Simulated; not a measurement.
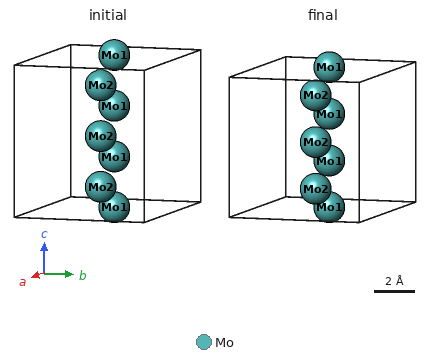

The structure of a wire of composition Mo before (left) and after (right) a relaxation, at one scale.

Style: spheres-only. Shown: the 3 repeat of the cell, with the vacuum cut short, slightly off an axis.

Case: strip chain of atoms.

Method: DFT PBE, scalar-relativistic, plane waves, PAW.

Input
```yaml
crystal:
  lattice:
    - [11.2, 0.0, 0.0]
    - [0.0, 9.3, 0.0]
    - [0.0, 0.0, 2.6111194715]
  atoms:
    - { symbol: Mo, position: [0.4010273111, 0.5, 0.0], spin: 1.5 }
    - { symbol: Mo, position: [0.5989726889, 0.5, 0.5], spin: 1.5 }
basis:
  ecutwfc: 420
kpoints:
  mp_grid: { grid: [1, 1, 25] }
hamiltonian:
  xc: pbe
scf:
  occupations: { method: gaussian, width: 0.05 }
output:
  forces: true
  stress: true
  eigenvalues: true
  populations: true
  write_density: true
  write_potential: true
  elf: true
  volumetric_format: npy
magnetization:
  spin_polarized: true
relax:
  adjacent_minimum: "off"
  f_tol: 0.01
  max_steps: 45
  cell: { fix: [a, b, alpha, beta, gamma], stress_tol: 0.03 }
```

Launched with:
```bash
dft run input.yaml --threads 2 --pin off --max-ram 5120MiB --backend cpu --events-out ev --progress --plain --runs-dir out
```

Q: What changed between the two?

A: The atoms keep their places relative to the structure's centre (all moves are under 0.005 Å). Along the periodic axis the drawn cell goes c 7.833 → 7.209 Å (−8.0 %). Near-neighbour distances that change, for instance: Mo1–Mo1 2.611 → 2.403 Å, Mo1–Mo2 2.573 → 2.520 Å. Bond angles that change, for instance: Mo2–Mo1–Mo2 61.0° → 57.0°, Mo1–Mo1–Mo2 120.5° → 118.5°, Mo1–Mo1–Mo2 59.5° → 61.5°. Over 5 accepted moves (7 points after the start) the energy falls by 0.326 eV per cell of the calculation. The largest force component goes from 1.2 to under 0.0001 eV/Å. The line search rejected the trial step at point 4 of the run, counted from 0. The SCF was repeated once at an unchanged geometry on a basis and grid sized afresh for the cell, which shifted the energy by 0.7 meV per cell of the calculation at most. The run took 3.1 min on 2 threads of Intel(R) Xeon(R) Processor @ 2.50GHz (Skylake/Cascade Lake), with other jobs on the host, peak memory 0.59 GiB.

Limits of the set-up: the k-point mesh may be coarse for a cell with partly filled bands.
